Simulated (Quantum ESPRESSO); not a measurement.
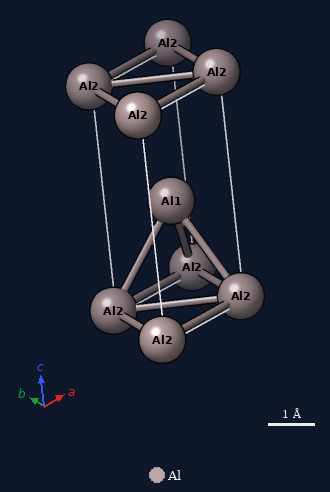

Figure 1. The structure as given in the input (ball-and-stick view of the cell of the calculation, seen slightly off an axis; atoms are numbered from 1 in the order of the input). An atom can appear more than once, as a periodic image.

**Run report: Al, geometry relaxation**

Al (P-1, 2 atoms in the cell), computed with Kohn-Sham DFT of a periodic cell, WC, GBRV 1.5 LDA, no spin polarisation (Quantum ESPRESSO 7.5).

The structure derives from an entry of the Crystallography Open Database.

## Input
```python
import numpy as np
from ase.calculators.espresso import Espresso, EspressoProfile
from ase.io import read

atoms = read('POSCAR')

input_data = {
    'control': {'calculation': 'scf', 'prefix': 'pwscf', 'outdir': './tmp', 'tprnfor': True, 'tstress': True, 'disk_io': 'low'},
    'system': {'ecutwfc': 45.0, 'ecutrho': 360.0, 'nbnd': 8, 'input_dft': 'wc', 'occupations': 'smearing', 'smearing': 'mv', 'degauss': 0.00734986},
    'electrons': {'conv_thr': 4e-10, 'electron_maxstep': 120, 'mixing_beta': 0.5},
}
pseudopotentials = {'Al': 'al_lda_v1.uspp.F.UPF'}
profile = EspressoProfile(command='pw.x', pseudo_dir='pseudo')
dft = Espresso(profile=profile, input_data=input_data, pseudopotentials=pseudopotentials, kpts=(9, 9, 5), koffset=(0, 0, 0))
atoms.calc = dft

from ase.optimize import LBFGS
done = LBFGS(atoms, trajectory='opt.traj').run(fmax=0.02, steps=30)
print('converged', done)
print(f'energy {atoms.get_potential_energy():.8f} eV')
print('forces (eV/A)')
print(np.round(atoms.get_forces(), 6))
print('stress (eV/A^3, Voigt)')
print(np.round(atoms.get_stress(), 8))
print(f'Fermi level {dft.get_fermi_level():.4f} eV')
```

## File POSCAR
```
Al
1.0
    0.0000000000     -2.0239800000     -2.0239800000
   -2.0239800000      0.0000000000     -2.0239800000
    2.0239800000      2.0239800000     -4.0479600000
Al
2
Direct
    0.5272651700      0.4928495500      0.4746261800
    0.9727348300      0.0071504500      0.0253738200
```

Command:
```bash
OMP_NUM_THREADS=1 python run.py
```

## What the program printed
```
Step          Energy          fmax
LBFGS:    0     -181.689330        1.092739
LBFGS:    1     -181.720908        0.932450
LBFGS:    2     -181.819080        0.135735
LBFGS:    3     -181.820881        0.055185
LBFGS:    4     -181.820970        0.052376
LBFGS:    5     -181.821608        0.050475
LBFGS:    6     -181.822212        0.051361
LBFGS:    7     -181.822687        0.031804
LBFGS:    8     -181.822794        0.009261
converged True
energy -181.82279386 eV
forces (eV/A)
[[ 0.005954  0.004518 -0.005468]
 [-0.005954 -0.004518  0.005468]]
stress (eV/A^3, Voigt)
[ 0.01388438  0.0138853   0.01388438 -0.00259196 -0.00259104  0.00259196]
Fermi level 7.7582 eV
```

## Trajectory as extended XYZ (Å, eV, eV/Å), 9 frames, from step=0 to step=8
```
2
Lattice="0.0000 -2.0240 -2.0240 -2.0240 0.0000 -2.0240 2.0240 2.0240 -4.0480" Properties=species:S:1:pos:R:3:forces:R:3 step=0 energy=-181.68933
Al   -0.0369   -0.1065   -3.9860    0.5493   0.7116  -0.6212
Al    0.0369   -1.9174   -2.0860   -0.5493  -0.7116   0.6212
2
Lattice="0.0000 -2.0240 -2.0240 -2.0240 0.0000 -2.0240 2.0240 2.0240 -4.0480" Properties=species:S:1:pos:R:3:forces:R:3 step=1 energy=-181.72091
Al   -0.0290   -0.0964   -3.9948    0.4664   0.6103  -0.5286
Al    0.0290   -1.9276   -2.0771   -0.4664  -0.6103   0.5286
2
Lattice="0.0000 -2.0240 -2.0240 -2.0240 0.0000 -2.0240 2.0240 2.0240 -4.0480" Properties=species:S:1:pos:R:3:forces:R:3 step=2 energy=-181.81908
Al    0.0164   -0.0369   -4.0463    0.0363   0.1144  -0.0635
Al   -0.0164   -1.9870   -2.0256   -0.0363  -0.1144   0.0635
2
Lattice="0.0000 -2.0240 -2.0240 -2.0240 0.0000 -2.0240 2.0240 2.0240 -4.0480" Properties=species:S:1:pos:R:3:forces:R:3 step=3 energy=-181.82088
Al    0.0232   -0.0269   -4.0544   -0.0419   0.0313   0.0176
Al   -0.0232   -1.9971   -2.0175    0.0419  -0.0313  -0.0176
2
Lattice="0.0000 -2.0240 -2.0240 -2.0240 0.0000 -2.0240 2.0240 2.0240 -4.0480" Properties=species:S:1:pos:R:3:forces:R:3 step=4 energy=-181.82097
Al    0.0224   -0.0268   -4.0539   -0.0367   0.0352   0.0127
Al   -0.0224   -1.9971   -2.0181    0.0367  -0.0352  -0.0127
2
Lattice="0.0000 -2.0240 -2.0240 -2.0240 0.0000 -2.0240 2.0240 2.0240 -4.0480" Properties=species:S:1:pos:R:3:forces:R:3 step=5 energy=-181.82161
Al    0.0151   -0.0230   -4.0503   -0.0070   0.0486  -0.0118
Al   -0.0151   -2.0010   -2.0216    0.0070  -0.0486   0.0118
2
Lattice="0.0000 -2.0240 -2.0240 -2.0240 0.0000 -2.0240 2.0240 2.0240 -4.0480" Properties=species:S:1:pos:R:3:forces:R:3 step=6 energy=-181.82221
Al    0.0072   -0.0151   -4.0476    0.0119   0.0444  -0.0229
Al   -0.0072   -2.0089   -2.0243   -0.0119  -0.0444   0.0229
2
Lattice="0.0000 -2.0240 -2.0240 -2.0240 0.0000 -2.0240 2.0240 2.0240 -4.0480" Properties=species:S:1:pos:R:3:forces:R:3 step=7 energy=-181.82269
Al    0.0000   -0.0042   -4.0465    0.0155   0.0215  -0.0176
Al    0.0000   -2.0198   -2.0254   -0.0155  -0.0215   0.0176
2
Lattice="0.0000 -2.0240 -2.0240 -2.0240 0.0000 -2.0240 2.0240 2.0240 -4.0480" Properties=species:S:1:pos:R:3:forces:R:3 step=8 energy=-181.82279
Al   -0.0010    0.0000   -4.0473    0.0060   0.0045  -0.0055
Al    0.0010   -2.0240   -2.0246   -0.0060  -0.0045   0.0055
```

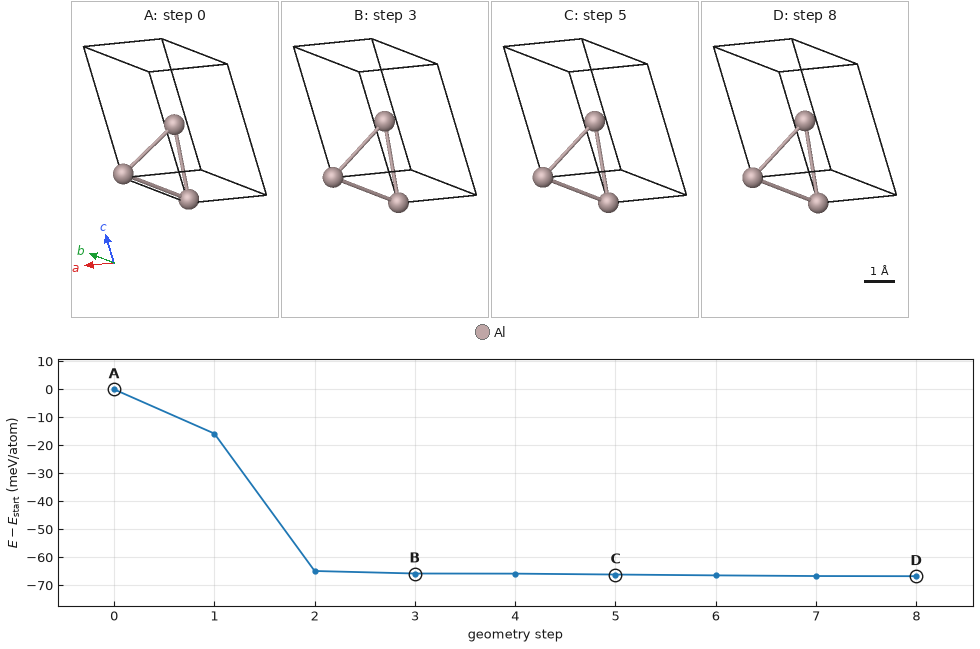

Figure 2. Frames of the relaxation (ball-and-stick view of the cell of the calculation, seen at an oblique angle) above the curves, on which the letters mark them (steps are counted from 0).

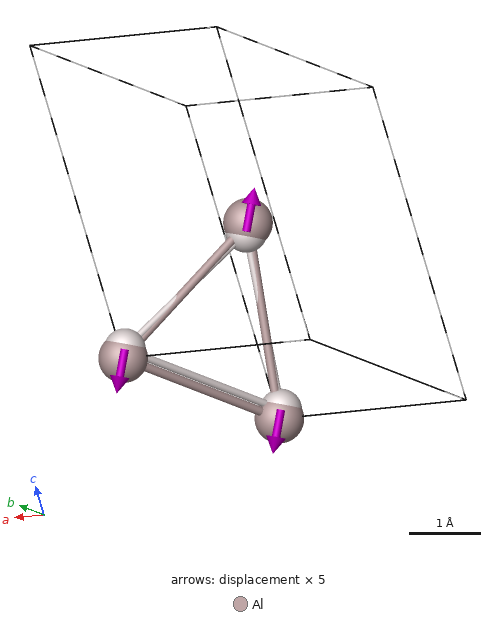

Figure 3. Start (faint) and end (solid) with the displacements as pink arrows, magnified 5 times (ball-and-stick view of the cell of the calculation, seen at an oblique angle). The largest moves, 0.13 Å, are those of Al1 and Al2. The cell stays as it was. Among the contacts that change: Al1–Al2 3.102 → 2.863 Å. The space group (tolerance 0.01 Å) goes from P-1 (No. 2) to Fm-3m (No. 225). The energy falls by 66.7 meV per atom in 8 geometry steps. The largest force component goes from 0.71 to 0.006 eV/Å. (Atoms are counted from 1 in the order of the input.)

## Results in brief

| quantity | value |
| --- | --- |
| outcome | converged |
| space group (tolerance 0.01 Å) | P-1 (2) → Fm-3m (225) |
| electrons treated | 6 |
| free energy | −181.8228 eV |
| Fermi energy | 7.758 eV |
| gap on the k-point mesh | none (metallic) |
| pressure | −2.22 GPa |
| final volume | 33.16 Å³ |
| largest force (length of the vector) at the end | 0.009 eV/Å |
| final cell | a = 2.862 Å, b = 2.862 Å, c = 4.958 Å, α = 73.22°, β = 73.22°, γ = 60.00° |
| hardware | 1 thread of Intel Xeon (Granite Rapids), 16 GiB of memory available, shared host |
| wall time | 4 min |
| peak memory | 0.14 GiB |

Further notes kept with the run: potentials made for another functional. Points of doubt noted for this run: potentials made for another functional.
